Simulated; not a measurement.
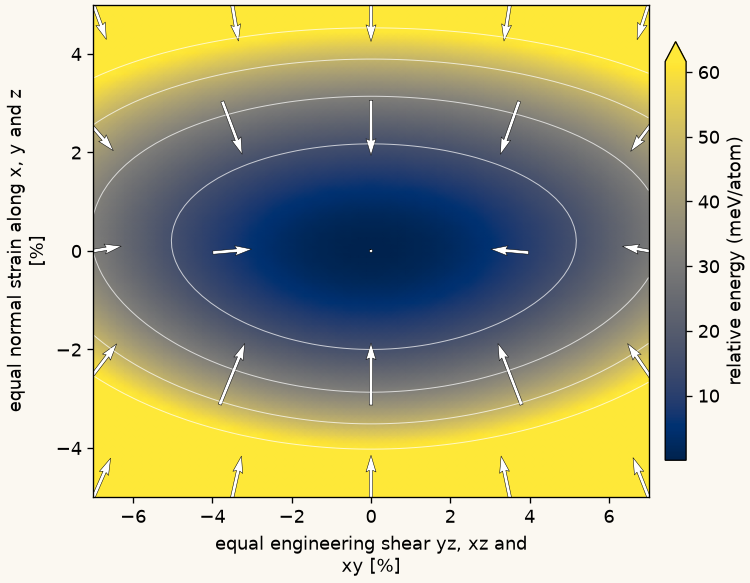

Energy landscape of MgSe (P6_3mc, No. 186; 4 atoms in the cell). The energy is mapped over two homogeneous strains (x along [1 0 0], y along [1 2 0], z along [0 0 1] of the conventional cell). Coordinates scanned: (1) equal engineering shear yz, xz and xy; (2) equal normal strain along x, y and z. Nothing is relaxed (fractional coordinates fixed). The grid has 5 × 5 points. Points are written as (first, second). Energies: meV/atom, counted from the lowest grid point. All numbers below come from an electronic-structure code, DFT LDA, scalar-relativistic, plane waves, PAW. Settings: cutoff 520 eV, k-mesh 6×6×4 in the order of the run's cell vectors, gaussian smearing 0.05 eV, no spin polarisation.

Drawn: a smooth colour map with a few white contour lines, arrows along the force (downhill), their lengths compressed, one colour for all values above the top of the scale. Between grid points the surface is interpolated. 

### What does the map say about the system?

The lowest grid point is at (0.0 %, 0.0 %). No other kind of well shows on this grid. The highest grid point, (−7.0 %, −5.0 %), lies 153 meV/atom above the lowest. Round the minimum the two coordinates are nearly uncoupled. The gap on the k-mesh is 2.5 eV at the lowest point and runs from 1.7 to 3.3 eV over the map.

Each point was launched as `dft run input.yaml --threads 1 --pin off --max-ram 2048MiB --backend cpu --events-out ev --progress --plain --runs-dir out`. Time for the 25 points that were run: 7.6 min on 1 thread of Intel(R) Xeon(R) Platinum 8259CL CPU @ 2.50GHz (Skylake/Cascade Lake), with other jobs on the host.
